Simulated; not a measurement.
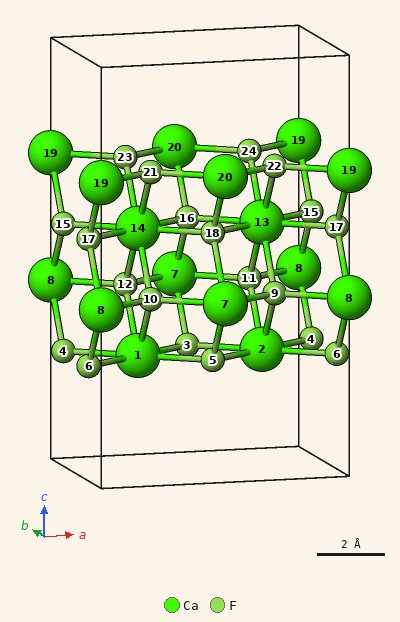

Figure 1. The structure as given in the input (ball-and-stick view of the cell of the calculation, with the vacuum cut short, seen slightly off an axis; atoms are numbered from 1 in the order of the input). An atom can appear more than once, as a periodic image.

## CaF₂: geometry relaxation (part 1 of 3)

System: CaF₂ (slab, 24 atoms in the cell).
Method: DFT PBE+D3(BJ), scalar-relativistic, plane waves, PAW, no spin polarisation.

The structure derives from an entry of the Crystallography Open Database. The input holds or restrains some coordinates. It belongs to a series of runs on one base structure; here: clean slab, lower planes held. Figures and captions count atoms from 1; the log counts them from 0 in places.

**What the program printed**
```
Engine: dft, x86_64-unknown-linux-gnu
Pseudopotentials: kind: paw
Pseudopotential: Ca, paw, valence charge 10, recommended cutoff 420 eV (normal), Ca.paw
Pseudopotential: F, paw, valence charge 7, recommended cutoff 420 eV (normal), F.paw
Functional definition: PBE
  parameter kappa = 0.804
  parameter beta = 0.06672455060314922
  exchange = pbe_x(kappa = kappa, mu = beta*pi^2/3)
  correlation = pbe_c(beta = beta)
Crystal: 24 atoms, lattice volume = 922.273 Å³
Basis set: ecut = 420 eV, 17995 PW (Γ), exchange–correlation on 108×80×300 points (8 copies of the dense FFT grid, shifted against one another)
Bands: 120, of which v1, the nominal top of the filled ones, is band 96 counted from 1 (95 counted from 0)
Symmetry: 8 space group operations
k-points: 4 of 6
Non-local potential: Ca, projectors of the file, l = 0: 3, l = 1: 2, l = 2: 2
Non-local potential: F, projectors of the file, l = 0: 2, l = 1: 2, l = 2: 1
PAW form: soft (Blöchl's): semilocal exchange-correlation on the pseudo side does not see the compensation charge
PAW one-centre angular grid: Ca, 110 points (default); XC on 64 Gauss nodes
PAW one-centre angular grid: F, 110 points (default); XC on 64 Gauss nodes
Initial density: superposition of atomic densities (neutral atoms: chi_scale 0, normalization atom), corrected by the library's trained network
Initial wavefunctions: pseudopotential atomic-orbital guess
Functional: x = pbe(κ = 0.804, μ = 0.2195149727645171), c = pbe(β = 0.06672455060314922)
SCF iter   1: F=—  HF=-27517.370161 eV  |F-HF|=—  |Δ(HF+E_count)|=         —  Δρ=1.03e-3  dr2=1.34e-2  ethr=1.77e-3  p=0.000 e·Å  D=6.90e-14 V/Å  ΔV_dip=-0.00 eV  dr2_dipole=4.65e-9  V_vac-E_F(+/−)=3.53/3.53 eV  ⟨swp⟩=8.8  Hψ=2259  notcnv=0  defer=24
efield: sawtooth ramp at fractional position 0.9800 (placed from the atoms, in the widest stretch of the axis that holds none; the zero of the levels goes with the place), width 0.0400; the density the first Hamiltonian is built on has a dipole p = 0.000 e·Å; the dipole correction subtracts the counter field D = 6.90e-14 V/Å, which shifts the + side's vacuum level by -0.00 eV against the − side's; the planar-averaged density in the ramp window peaks in size at 2.0e-6 e/Å³
preconditioner: auto → Resta (q_TF=auto, 2.100 Å⁻¹)  ε∞=1.9  [insulator: Δε(μ)=4.968 eV  Ē_g=16.808 eV  σ=0.050 eV  W_gap=1.00  n_scr=148 (ndim 8)  ℏωp=16.2 eV  f_vac=0.625  D(μ)=0.00/eV (n_scr^D=0)  ε∞_Penn≈1.9  vacuum switching on, ρ_ref=2.0e-2 e/Å³]
SCF iter   2: F=—  HF=-27517.379335 eV  |F-HF|=—  |Δ(HF+E_count)|=   9.17e-3  Δρ=8.30e-4  dr2=4.09e-3  ethr=6.98e-6  p=-0.000 e·Å  D=-1.12e-5 V/Å  ΔV_dip=0.00 eV  dr2_dipole=2.31e-9  V_vac-E_F(+/−)=3.47/3.47 eV  ⟨swp⟩=2.2  Hψ=929  notcnv=0  defer=75
SCF iter   3: F=—  HF=-27517.379412 eV  |F-HF|=—  |Δ(HF+E_count)|=   7.75e-5  Δρ=1.92e-4  dr2=3.36e-4  ethr=2.13e-6  p=-0.000 e·Å  D=-5.11e-6 V/Å  ΔV_dip=0.00 eV  dr2_dipole=4.56e-10  V_vac-E_F(+/−)=3.47/3.47 eV  ⟨swp⟩=2.0  Hψ=727  notcnv=0  defer=75
SCF iter   4: F=—  HF=-27517.380236 eV  |F-HF|=—  |Δ(HF+E_count)|=   8.23e-4  Δρ=7.41e-5  dr2=4.38e-5  ethr=1.75e-7  p=0.000 e·Å  D=1.63e-6 V/Å  ΔV_dip=-0.00 eV  dr2_dipole=5.51e-11  V_vac-E_F(+/−)=3.44/3.44 eV  ⟨swp⟩=2.0  Hψ=711  notcnv=0  defer=75
iter 5 did not close the SCF: its close was put off for the readings that it lacked (scf_convergence_deferred on its scf_iter line)
SCF iter   5: F=-27517.380327 eV  HF=-27517.380327 eV  |F-HF|=5.67e-7  |Δ(HF+E_count)|=   9.17e-5  Δρ=2.32e-5  dr2=3.54e-6  ethr=2.28e-8  p=0.000 e·Å  D=7.54e-8 V/Å  ΔV_dip=-0.00 eV  dr2_dipole=1.21e-15  V_vac-E_F(+/−)=3.43/3.43 eV  ⟨swp⟩=2.0  Hψ=674  notcnv=0  defer=76
SCF iter   6: F=-27517.380328 eV  HF=-27517.380328 eV  |F-HF|=2.61e-8  |Δ(HF+E_count)|=   8.58e-7  Δρ=1.01e-5  dr2=5.31e-7  ethr=1.84e-9  p=-0.000 e·Å  D=-1.25e-8 V/Å  ΔV_dip=0.00 eV  dr2_dipole=7.01e-14  V_vac-E_F(+/−)=3.43/3.43 eV  ⟨swp⟩=25.2  Hψ=4887  notcnv=0
SCF 1 converged in 6 iterations: F = -27517.380328 eV  dr2 = 5.31e-7
  greatest PAW one-centre occupation: 0.995 electrons in one spin orbital (limit 2), on the Ca atom at site 13 (counted from 0), in its partial waves of l = 0
relax step   1: F+E_penalty+E_count = -27517.38032813 eV  Δ(F+E_penalty+E_count) = +0.000e0 eV  max|allowed force component| = 1.301e0 eV/Å  Δτ_max = 0.0000 Å  (6 SCF iters, dr2 threshold 2.25e-5 eV, accepted)
Initial density: handed on by an earlier stage of this run
Initial wavefunctions: those handed on with the density
iter 1 solved again at ethr=2.00e-4 eV; its pass at ethr=3.10e-3 eV (dr2=3.83e-1 eV) is discarded
SCF iter   1: F=—  HF=-27517.740281 eV  |F-HF|=—  |Δ(HF+E_count)|=         —  Δρ=4.25e-3  dr2=3.83e-1  ethr=2.00e-4  p=-0.000 e·Å  D=-5.23e-8 V/Å  ΔV_dip=0.00 eV  dr2_dipole=2.19e-2  V_vac-E_F(+/−)=3.41/3.41 eV  ⟨swp⟩=1.0  Hψ=2006  notcnv=0  defer=57
efield: sawtooth ramp at fractional position 0.9800 (handed on by an earlier solve), width 0.0400; the density the first Hamiltonian is built on has a dipole p = -0.000 e·Å; the dipole correction subtracts the counter field D = -5.23e-8 V/Å, which shifts the + side's vacuum level by +0.00 eV against the − side's; the planar-averaged density in the ramp window peaks in size at 1.4e-6 e/Å³
preconditioner: auto → Resta (q_TF=auto, 2.100 Å⁻¹)  ε∞=1.9  [insulator: Δε(μ)=4.999 eV  Ē_g=16.955 eV  σ=0.050 eV  W_gap=1.00  n_scr=148 (ndim 8)  ℏωp=16.2 eV  f_vac=0.627  D(μ)=0.00/eV (n_scr^D=0)  ε∞_Penn≈1.9  vacuum switching on, ρ_ref=2.1e-2 e/Å³]
SCF iter   2: F=—  HF=-27517.622305 eV  |F-HF|=—  |Δ(HF+E_count)|=   1.18e-1  Δρ=2.06e-3  dr2=6.60e-2  ethr=1.99e-4  p=-0.169 e·Å  D=-3.31e-2 V/Å  ΔV_dip=0.72 eV  dr2_dipole=3.24e-3  V_vac-E_F(+/−)=4.04/3.32 eV  ⟨swp⟩=3.2  Hψ=734  notcnv=0  defer=57
SCF iter   3: F=—  HF=-27517.620996 eV  |F-HF|=—  |Δ(HF+E_count)|=   1.31e-3  Δρ=1.18e-3  dr2=8.26e-3  ethr=3.44e-5  p=-0.280 e·Å  D=-5.50e-2 V/Å  ΔV_dip=1.20 eV  dr2_dipole=1.36e-4  V_vac-E_F(+/−)=4.51/3.31 eV  ⟨swp⟩=3.0  Hψ=861  notcnv=0  defer=69
SCF iter   4: F=—  HF=-27517.620422 eV  |F-HF|=—  |Δ(HF+E_count)|=   5.74e-4  Δρ=4.08e-4  dr2=1.13e-3  ethr=4.30e-6  p=-0.297 e·Å  D=-5.83e-2 V/Å  ΔV_dip=1.27 eV  dr2_dipole=3.86e-6  V_vac-E_F(+/−)=4.55/3.28 eV  ⟨swp⟩=2.0  Hψ=824  notcnv=0  defer=69
SCF iter   5: F=-27517.620416 eV  HF=-27517.620421 eV  |F-HF|=4.44e-6  |Δ(HF+E_count)|=   1.17e-6  Δρ=8.73e-5  dr2=5.93e-5  ethr=5.21e-8  p=-0.305 e·Å  D=-5.98e-2 V/Å  ΔV_dip=1.30 eV  dr2_dipole=1.05e-8  V_vac-E_F(+/−)=4.59/3.29 eV  ⟨swp⟩=27.8  Hψ=5726  notcnv=0
SCF 2 converged in 5 iterations: F = -27517.620416 eV  dr2 = 5.93e-5
  greatest PAW one-centre occupation: 0.995 electrons in one spin orbital (limit 2), on the Ca atom at site 7 (counted from 0), in its partial waves of l = 0
relax step   2: F+E_penalty+E_count = -27517.62041639 eV  Δ(F+E_penalty+E_count) = -2.401e-1 eV  max|allowed force component| = 4.591e-1 eV/Å  Δτ_max = 0.1969 Å  (5 SCF iters, dr2 threshold 1.00e-4 eV, accepted)
SCF iter   1: F=—  HF=-27517.718007 eV  |F-HF|=—  |Δ(HF+E_count)|=         —  Δρ=1.55e-3  dr2=5.08e-2  ethr=2.19e-4  p=-0.305 e·Å  D=-5.98e-2 V/Å  ΔV_dip=1.30 eV  dr2_dipole=3.31e-3  V_vac-E_F(+/−)=4.63/3.33 eV  ⟨swp⟩=4.8  Hψ=1106  notcnv=0  defer=71
efield: sawtooth ramp at fractional position 0.9800 (handed on by an earlier solve), width 0.0400; the density the first Hamiltonian is built on has a dipole p = -0.305 e·Å; the dipole correction subtracts the counter field D = -5.98e-2 V/Å, which shifts the + side's vacuum level by +1.30 eV against the − side's; the planar-averaged density in the ramp window peaks in size at 1.6e-7 e/Å³
preconditioner: auto → Resta (q_TF=auto, 2.100 Å⁻¹)  ε∞=1.9  [insulator: Δε(μ)=4.834 eV  Ē_g=17.066 eV  σ=0.050 eV  W_gap=1.00  n_scr=148 (ndim 8)  ℏωp=16.2 eV  f_vac=0.625  D(μ)=0.00/eV (n_scr^D=0)  ε∞_Penn≈1.9  vacuum switching on, ρ_ref=2.1e-2 e/Å³]
SCF iter   2: F=—  HF=-27517.699252 eV  |F-HF|=—  |Δ(HF+E_count)|=   1.88e-2  Δρ=7.34e-4  dr2=8.44e-3  ethr=2.65e-5  p=-0.241 e·Å  D=-4.74e-2 V/Å  ΔV_dip=1.03 eV  dr2_dipole=4.94e-4  V_vac-E_F(+/−)=4.40/3.36 eV  ⟨swp⟩=2.0  Hψ=733  notcnv=0  defer=72
SCF iter   3: F=—  HF=-27517.695405 eV  |F-HF|=—  |Δ(HF+E_count)|=   3.85e-3  Δρ=3.24e-4  dr2=6.15e-4  ethr=4.39e-6  p=-0.201 e·Å  D=-3.93e-2 V/Å  ΔV_dip=0.86 eV  dr2_dipole=6.77e-6  V_vac-E_F(+/−)=4.25/3.39 eV  ⟨swp⟩=2.0  Hψ=767  notcnv=0  defer=72
SCF iter   4: F=—  HF=-27517.695294 eV  |F-HF|=—  |Δ(HF+E_count)|=   1.11e-4  Δρ=1.37e-4  dr2=1.02e-4  ethr=3.20e-7  p=-0.196 e·Å  D=-3.85e-2 V/Å  ΔV_dip=0.84 eV  dr2_dipole=2.35e-7  V_vac-E_F(+/−)=4.22/3.39 eV  ⟨swp⟩=2.0  Hψ=791  notcnv=0  defer=72
SCF iter   5: F=-27517.695281 eV  HF=-27517.695281 eV  |F-HF|=1.17e-7  |Δ(HF+E_count)|=   1.29e-5  Δρ=2.80e-5  dr2=5.12e-6  ethr=6.86e-9  p=-0.195 e·Å  D=-3.82e-2 V/Å  ΔV_dip=0.83 eV  dr2_dipole=9.76e-10  V_vac-E_F(+/−)=4.22/3.39 eV  ⟨swp⟩=22.2  Hψ=4854  notcnv=0
SCF 3 converged in 5 iterations: F = -27517.695281 eV  dr2 = 5.12e-6
relax step   3: F+E_penalty+E_count = -27517.69528103 eV  Δ(F+E_penalty+E_count) = -7.486e-2 eV  max|allowed force component| = 1.203e-1 eV/Å  Δτ_max = 0.0551 Å  (5 SCF iters, dr2 threshold 1.32e-5 eV, accepted)
SCF iter   1: F=—  HF=-27517.702159 eV  |F-HF|=—  |Δ(HF+E_count)|=         —  Δρ=5.76e-4  dr2=4.15e-3  ethr=4.13e-5  p=-0.195 e·Å  D=-3.82e-2 V/Å  ΔV_dip=0.83 eV  dr2_dipole=3.59e-4  V_vac-E_F(+/−)=4.24/3.41 eV  ⟨swp⟩=3.0  Hψ=963  notcnv=0  defer=77
efield: sawtooth ramp at fractional position 0.9800 (handed on by an earlier solve), width 0.0400; the density the first Hamiltonian is built on has a dipole p = -0.195 e·Å; the dipole correction subtracts the counter field D = -3.82e-2 V/Å, which shifts the + side's vacuum level by +0.83 eV against the − side's; the planar-averaged density in the ramp window peaks in size at 2.3e-7 e/Å³
preconditioner: auto → Resta (q_TF=auto, 2.100 Å⁻¹)  ε∞=1.9  [insulator: Δε(μ)=4.990 eV  Ē_g=17.018 eV  σ=0.050 eV  W_gap=1.00  n_scr=148 (ndim 8)  ℏωp=16.2 eV  f_vac=0.626  D(μ)=0.00/eV (n_scr^D=0)  ε∞_Penn≈1.9  vacuum switching on, ρ_ref=2.1e-2 e/Å³]
SCF iter   2: F=—  HF=-27517.700916 eV  |F-HF|=—  |Δ(HF+E_count)|=   1.24e-3  Δρ=3.10e-4  dr2=9.38e-4  ethr=2.16e-6  p=-0.176 e·Å  D=-3.45e-2 V/Å  ΔV_dip=0.75 eV  dr2_dipole=5.43e-5  V_vac-E_F(+/−)=4.17/3.41 eV  ⟨swp⟩=2.0  Hψ=706  notcnv=0  defer=77
SCF iter   3: F=—  HF=-27517.699983 eV  |F-HF|=—  |Δ(HF+E_count)|=   9.33e-4  Δρ=1.41e-4  dr2=1.07e-4  ethr=4.88e-7  p=-0.163 e·Å  D=-3.20e-2 V/Å  ΔV_dip=0.70 eV  dr2_dipole=8.61e-7  V_vac-E_F(+/−)=4.11/3.42 eV  ⟨swp⟩=2.0  Hψ=746  notcnv=0  defer=77
SCF iter   4: F=—  HF=-27517.699964 eV  |F-HF|=—  |Δ(HF+E_count)|=   1.90e-5  Δρ=5.29e-5  dr2=1.54e-5  ethr=5.55e-8  p=-0.162 e·Å  D=-3.18e-2 V/Å  ΔV_dip=0.69 eV  dr2_dipole=1.30e-9  V_vac-E_F(+/−)=4.11/3.41 eV  ⟨swp⟩=2.0  Hψ=738  notcnv=0  defer=77
iter 5 did not close the SCF: its close was put off until two iterations running show no level that it waits for move by more than its bar (scf_convergence_deferred on its scf_iter line)
SCF iter   5: F=-27517.699963 eV  HF=-27517.699963 eV  |F-HF|=3.02e-8  |Δ(HF+E_count)|=   6.95e-7  Δρ=1.04e-5  dr2=7.65e-7  ethr=5.18e-10  p=-0.162 e·Å  D=-3.17e-2 V/Å  ΔV_dip=0.69 eV  dr2_dipole=1.54e-8  V_vac-E_F(+/−)=4.11/3.41 eV  ⟨swp⟩=19.8  Hψ=4513  notcnv=0
SCF iter   6: F=-27517.699963 eV  HF=-27517.699963 eV  |F-HF|=1.14e-8  |Δ(HF+E_count)|=   2.35e-7  Δρ=2.40e-6  dr2=3.84e-8  ethr=3.98e-10  p=-0.162 e·Å  D=-3.17e-2 V/Å  ΔV_dip=0.69 eV  dr2_dipole=4.97e-10  V_vac-E_F(+/−)=4.11/3.41 eV  ⟨swp⟩=8.5  Hψ=3346  notcnv=0
SCF 4 converged in 6 iterations: F = -27517.699963 eV  dr2 = 3.84e-8
relax step   4: F+E_penalty+E_count = -27517.69996332 eV  Δ(F+E_penalty+E_count) = -4.682e-3 eV  max|allowed force component| = 6.261e-2 eV/Å  Δτ_max = 0.0265 Å  (6 SCF iters, dr2 threshold 9.94e-7 eV, accepted)
SCF iter   1: F=—  HF=-27517.701605 eV  |F-HF|=—  |Δ(HF+E_count)|=         —  Δρ=2.47e-4  dr2=1.92e-3  ethr=3.95e-6  p=-0.162 e·Å  D=-3.17e-2 V/Å  ΔV_dip=0.69 eV  dr2_dipole=4.39e-4  V_vac-E_F(+/−)=4.11/3.41 eV  ⟨swp⟩=3.2  Hψ=1141  notcnv=0  defer=75
efield: sawtooth ramp at fractional position 0.9800 (handed on by an earlier solve), width 0.0400; the density the first Hamiltonian is built on has a dipole p = -0.162 e·Å; the dipole correction subtracts the counter field D = -3.17e-2 V/Å, which shifts the + side's vacuum level by +0.69 eV against the − side's; the planar-averaged density in the ramp window peaks in size at 1.7e-7 e/Å³
preconditioner: auto → Resta (q_TF=auto, 2.100 Å⁻¹)  ε∞=1.9  [insulator: Δε(μ)=5.001 eV  Ē_g=17.033 eV  σ=0.050 eV  W_gap=1.00  n_scr=148 (ndim 8)  ℏωp=16.2 eV  f_vac=0.626  D(μ)=0.00/eV (n_scr^D=0)  ε∞_Penn≈1.9  vacuum switching on, ρ_ref=2.1e-2 e/Å³]
SCF iter   2: F=—  HF=-27517.700945 eV  |F-HF|=—  |Δ(HF+E_count)|=   6.61e-4  Δρ=1.41e-4  dr2=3.08e-4  ethr=1.00e-6  p=-0.182 e·Å  D=-3.56e-2 V/Å  ΔV_dip=0.78 eV  dr2_dipole=5.26e-5  V_vac-E_F(+/−)=4.19/3.41 eV  ⟨swp⟩=2.0  Hψ=782  notcnv=0  defer=74
SCF iter   3: F=—  HF=-27517.700847 eV  |F-HF|=—  |Δ(HF+E_count)|=   9.71e-5  Δρ=7.90e-5  dr2=3.80e-5  ethr=1.60e-7  p=-0.193 e·Å  D=-3.78e-2 V/Å  ΔV_dip=0.82 eV  dr2_dipole=9.44e-7  V_vac-E_F(+/−)=4.22/3.40 eV  ⟨swp⟩=2.0  Hψ=677  notcnv=0  defer=74
SCF iter   4: F=—  HF=-27517.700146 eV  |F-HF|=—  |Δ(HF+E_count)|=   7.01e-4  Δρ=3.60e-5  dr2=7.33e-6  ethr=1.98e-8  p=-0.194 e·Å  D=-3.81e-2 V/Å  ΔV_dip=0.83 eV  dr2_dipole=1.56e-8  V_vac-E_F(+/−)=4.22/3.40 eV  ⟨swp⟩=2.0  Hψ=739  notcnv=0  defer=74
SCF iter   5: F=—  HF=-27517.700146 eV  |F-HF|=—  |Δ(HF+E_count)|=   4.63e-7  Δρ=8.48e-6  dr2=4.64e-7  ethr=3.82e-9  p=-0.194 e·Å  D=-3.81e-2 V/Å  ΔV_dip=0.83 eV  dr2_dipole=2.05e-9  V_vac-E_F(+/−)=4.23/3.40 eV  ⟨swp⟩=2.0  Hψ=720  notcnv=0  defer=74
iter 6 did not close the SCF: its close was put off until two iterations running show no level that it waits for move by more than its bar (scf_convergence_deferred on its scf_iter line)
SCF iter   6: F=-27517.700146 eV  HF=-27517.700146 eV  |F-HF|=7.67e-9  |Δ(HF+E_count)|=   1.03e-7  Δρ=2.39e-6  dr2=3.44e-8  ethr=5.21e-11  p=-0.194 e·Å  D=-3.81e-2 V/Å  ΔV_dip=0.83 eV  dr2_dipole=2.24e-10  V_vac-E_F(+/−)=4.23/3.40 eV  ⟨swp⟩=20.5  Hψ=3903  notcnv=0
iter 7 did not close the SCF: its close was put off until two iterations running show no level that it waits for move by more than its bar (scf_convergence_deferred on its scf_iter line)
SCF iter   7: F=-27517.700146 eV  HF=-27517.700146 eV  |F-HF|=6.69e-10  |Δ(HF+E_count)|=   6.12e-9  Δρ=7.74e-7  dr2=3.25e-9  ethr=1.79e-11  p=-0.194 e·Å  D=-3.81e-2 V/Å  ΔV_dip=0.83 eV  dr2_dipole=1.18e-12  V_vac-E_F(+/−)=4.23/3.40 eV  ⟨swp⟩=7.0  Hψ=3025  notcnv=0
SCF iter   8: F=-27517.700146 eV  HF=-27517.700146 eV  |F-HF|=1.24e-10  |Δ(HF+E_count)|=   1.74e-9  Δρ=1.64e-7  dr2=1.64e-10  ethr=1.69e-12  p=-0.194 e·Å  D=-3.81e-2 V/Å  ΔV_dip=0.83 eV  dr2_dipole=3.13e-13  V_vac-E_F(+/−)=4.23/3.40 eV  ⟨swp⟩=6.2  Hψ=2740  notcnv=0
SCF 5 converged in 8 iterations: F = -27517.700146 eV  dr2 = 1.64e-10
relax step   5: F+E_penalty+E_count = -27517.70014613 eV  Δ(F+E_penalty+E_count) = -1.828e-4 eV  max|allowed force component| = 6.158e-2 eV/Å  Δτ_max = 0.0090 Å  (8 SCF iters, accepted)
```

Timing: a run of the PBE+D3(BJ) relaxation behind this (24 atoms in its input) needed 1.8 min (wall time) on 4 threads of Arm Neoverse V2, with a peak memory of 1.8 GiB. The command was `dft run input.yaml --threads 4 --pin off --max-ram 10240MiB --backend cpu --events-out ev --progress --plain --runs-dir out`. The host was shared with other jobs. The program was a development build.
